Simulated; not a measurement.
```yaml
crystal:
  lattice:
    - [5.63325, -5.63325, 5.63325]
    - [-5.63325, 5.63325, 5.63325]
    - [-5.63325, -5.63325, -5.63325]
  atoms:
    - { symbol: Na, position: [0.25000, 0.75000, 0.00000] }
    - { symbol: Zn, position: [0.50403, 0.75000, 0.74868] }
    - { symbol: Zn, position: [0.75000, 0.75000, 0.50000] }
    - { symbol: Zn, position: [0.99868, 0.00403, 0.00000] }
    - { symbol: Zn, position: [0.25000, 0.00403, 0.74868] }
    - { symbol: Zn, position: [0.99868, 0.75000, 0.25403] }
    - { symbol: Zn, position: [0.75000, 0.25000, 0.00000] }
    - { symbol: Zn, position: [0.50132, 0.00132, 0.50535] }
    - { symbol: Zn, position: [0.75535, 0.00132, 0.25132] }
    - { symbol: Zn, position: [0.99597, 0.24465, 0.74597] }
    - { symbol: Zn, position: [0.50403, 0.49868, 0.00000] }
    - { symbol: Zn, position: [0.25000, 0.25000, 0.50000] }
    - { symbol: Zn, position: [0.74465, 0.49597, 0.74597] }
    - { symbol: Zn, position: [0.50132, 0.25535, 0.25132] }
    - { symbol: Zn, position: [0.99597, 0.49597, 0.49465] }
    - { symbol: Zn, position: [0.25000, 0.49868, 0.25403] }
    - { symbol: Se, position: [0.25000, 0.02408, 0.00000] }
    - { symbol: Se, position: [0.50068, 0.00068, 0.75396] }
    - { symbol: Se, position: [0.74672, 0.99604, 0.49672] }
    - { symbol: Se, position: [0.99932, 0.25328, 0.00000] }
    - { symbol: Se, position: [0.25000, 0.25328, 0.74932] }
    - { symbol: Se, position: [0.00396, 0.00068, 0.25068] }
    - { symbol: Se, position: [0.75328, 0.49932, 0.00000] }
    - { symbol: Se, position: [0.49604, 0.24672, 0.49672] }
    - { symbol: Se, position: [0.74672, 0.24672, 0.24604] }
    - { symbol: Se, position: [0.97592, 0.47592, 0.72592] }
    - { symbol: Se, position: [0.52408, 0.75000, 0.00000] }
    - { symbol: Se, position: [0.25000, 0.49932, 0.50328] }
    - { symbol: Se, position: [0.75328, 0.75000, 0.74932] }
    - { symbol: Se, position: [0.50068, 0.50396, 0.25068] }
    - { symbol: Se, position: [0.99932, 0.75000, 0.50328] }
    - { symbol: Se, position: [0.25000, 0.75000, 0.27408] }
```

Spin-polarised.

Computed with DFT PBEsol, scalar-relativistic, plane waves, PAW.

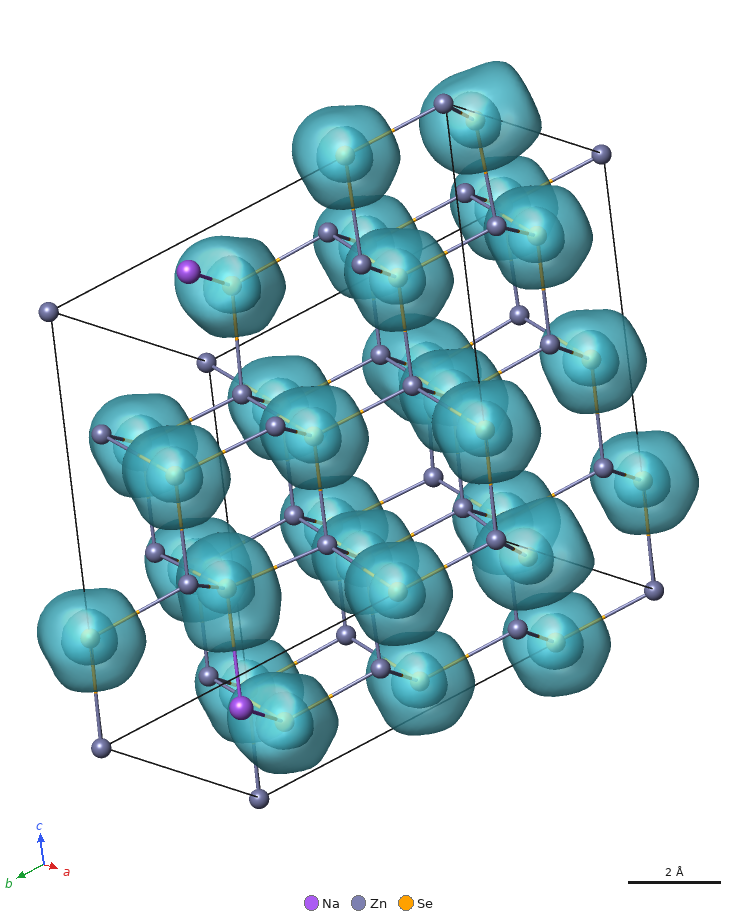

NaZn₁₅Se₁₆ (cell with a defect). Isosurface of the ELF at 0.7 (cyan), seen at an oblique angle. Core shells and regions of very low density are left out. Sticks mark near contacts.

Core electrons are frozen (PAW), and the valence fields are smoothed inside the atomic spheres.

Q: Identify the bonds, lone pairs and shells in this picture.

A: At this value the surface marks out 16 regions wrapped around Se (the valence shell of each), counted in one cell of 32 atoms. Any copies at cell faces, edges or corners count once.

Values along the shortest contacts:
Zn–Se (2.39 Å): the ELF is about 0.60 at the midpoint. Na–Se (2.67 Å): the ELF is about 0.65 at the midpoint.

Q: Does the calculation give a band gap?

A: It has no gap at the Fermi level in this calculation.

Time and hardware: the PBEsol relaxation behind this (32 atoms in its input) needed 2.1 min of wall time on 8 threads of Arm Neoverse V1, with a peak memory of 3.9 GiB. Launch command: `dft run input.yaml --threads 8 --pin off --max-ram 16384MiB --backend cpu --events-out ev --progress --plain --runs-dir out`. The host was shared with other jobs. The program was a development build.
